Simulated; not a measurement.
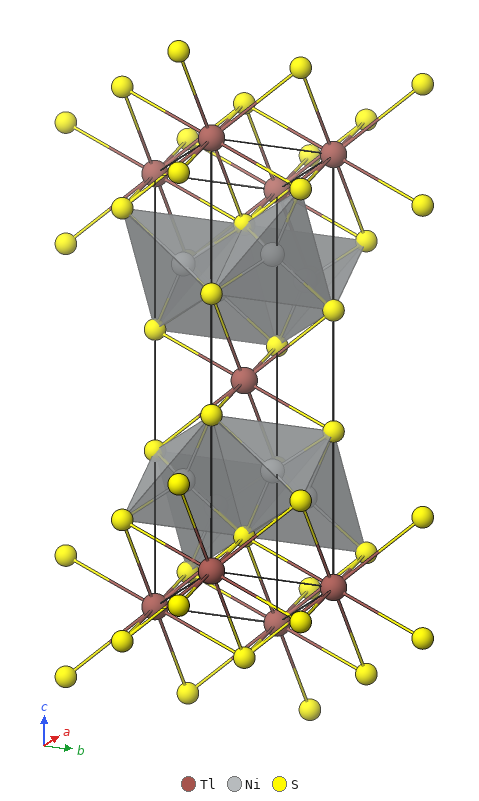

This polyhedral model is shown from a general direction. The conventional unit cell is outlined; an atom on or near a face, edge or corner is repeated at each equivalent position. Some neighbours outside the box are added.

Describe the crystal.

The stoichiometry is TlNi2S2. The atoms follow space group I4/mmm (No. 139); the Bravais lattice is body-centred tetragonal. This arrangement goes by the name ThCr₂Si₂ type. Counting shared atoms by their share gives 2 Tl, 4 Ni, 4 S, or 10 atoms. Coordination numbers (contacts within bonding distance): Tl 8, Ni 4 and S 8. Some metal-metal contacts may not be counted.

It goes back to a structure as deposited in the Crystallography Open Database. Earlier steps of the study, as a rule a relaxation of our own, may have changed the cell and positions, so they can lie some per cent off the listed ones. It was set up as input for a calculation with the program.

Run time: the run behind this (5 atoms in its input) lasted 3.3 s of wall time on one thread of AMD EPYC 7B13 (Zen 3), with a peak memory of 0.25 GiB. The host was shared, and the program was a development build.
